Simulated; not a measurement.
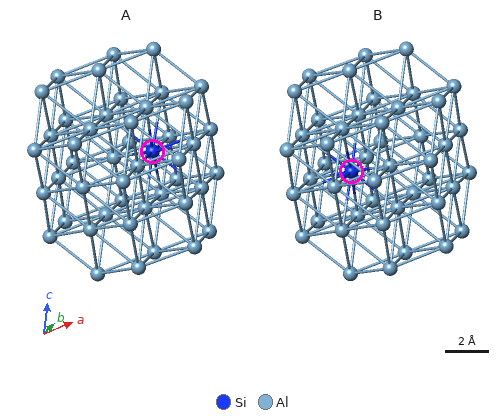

The two relaxed end points of a path for a defect cell of composition Al₂₅Si (26 atoms in the cell). The picture is a ball-and-stick view of the atoms within 5.6 Å of the middle of the path, seen slightly off an axis. The moving atom is ringed, with any periodic copies. Bonds to atoms that aren't drawn are left out.

Level of theory: DFT PBE, scalar-relativistic, plane waves, PAW.

Run with plane-wave cutoff 420 eV; k-point mesh 3 × 3 × 3; Gaussian smearing 0.1 eV; 5 movable images; climbing image.

Start:
```
Si Al
1.0
    -6.06243   -6.06243    0.00000
    -6.06243    0.00000   -6.06243
     0.00000   -6.06243   -6.06243
Si Al
1 25
Direct
  0.65957 0.66667 0.66667
  0.00633 0.66667 0.66667
  0.65953 0.34281 0.66789
  0.33351 0.33911 0.66538
  0.99781 0.33323 0.67134
  0.66904 0.00010 0.66200
  0.33690 0.99052 0.66544
  0.00467 0.99422 0.66795
  0.65953 0.66789 0.34281
  0.33351 0.66538 0.33911
  0.99781 0.67134 0.33323
  0.66478 0.33432 0.33432
  0.33742 0.33308 0.33308
  0.99636 0.33380 0.33380
  0.66773 0.00026 0.33307
  0.33287 0.99593 0.33740
  0.99857 0.99942 0.33391
  0.66904 0.66200 0.00010
  0.33690 0.66544 0.99052
  0.00467 0.66795 0.99422
  0.66773 0.33307 0.00026
  0.33287 0.33740 0.99593
  0.99857 0.33391 0.99942
  0.67025 0.00025 0.00025
  0.33063 0.99953 0.99953
  0.00008 0.99902 0.99902
```

End:
```
CELL_PARAMETERS angstrom
-6.06243 -6.06243 0.00000
-6.06243 0.00000 -6.06243
0.00000 -6.06243 -6.06243
ATOMIC_POSITIONS crystal
Si 0.34043 0.66667 0.66667
Al 0.99367 0.66667 0.66667
Al 0.66310 0.34281 0.66789
Al 0.33096 0.33323 0.67134
Al 0.99533 0.33911 0.66538
Al 0.66649 0.99422 0.66795
Al 0.34047 0.99052 0.66544
Al 0.00219 0.00010 0.66200
Al 0.66310 0.66789 0.34281
Al 0.33096 0.67134 0.33323
Al 0.99533 0.66538 0.33911
Al 0.66937 0.33380 0.33380
Al 0.32975 0.33308 0.33308
Al 0.99992 0.33432 0.33432
Al 0.66713 0.99593 0.33740
Al 0.33227 0.00026 0.33307
Al 0.00143 0.99942 0.33391
Al 0.66649 0.66795 0.99422
Al 0.34047 0.66544 0.99052
Al 0.00219 0.66200 0.00010
Al 0.66713 0.33740 0.99593
Al 0.33227 0.33307 0.00026
Al 0.00143 0.33391 0.99942
Al 0.66258 0.00025 0.00025
Al 0.33522 0.99902 0.99902
Al 0.00364 0.99953 0.99953
```

> What barrier does the band find between them, and by what path?

The barrier is about 0.45 eV in both directions, with image 3 at the top; the ends have the same energy. The Si atom travels furthest, 2.74 Å from end to end, along −a, on a straight line. At the highest image its nearest neighbour (Al) is 2.56 Å away, against 2.77 Å at the start, and the surrounding atoms stand up to 0.16 Å off the mean of their end positions. The band converged in 4 iterations, with a climbing image at the top.

Energies of the converged images:

```csv
image,path (Å),E (eV)
0,0.00,0.000
1,0.48,0.095
2,0.96,0.327
3,1.44,0.447
4,1.91,0.327
5,2.39,0.095
6,2.87,0.000
```

The geometry at the top of the path:

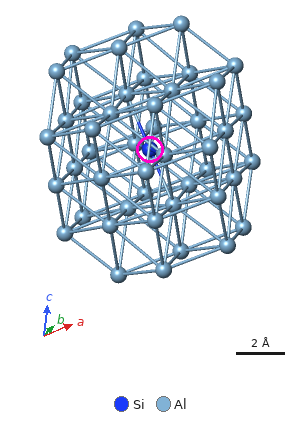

The run took 5.2 min on 4 threads of Arm Neoverse V2, with other jobs on the host, peak memory 2.7 GiB.
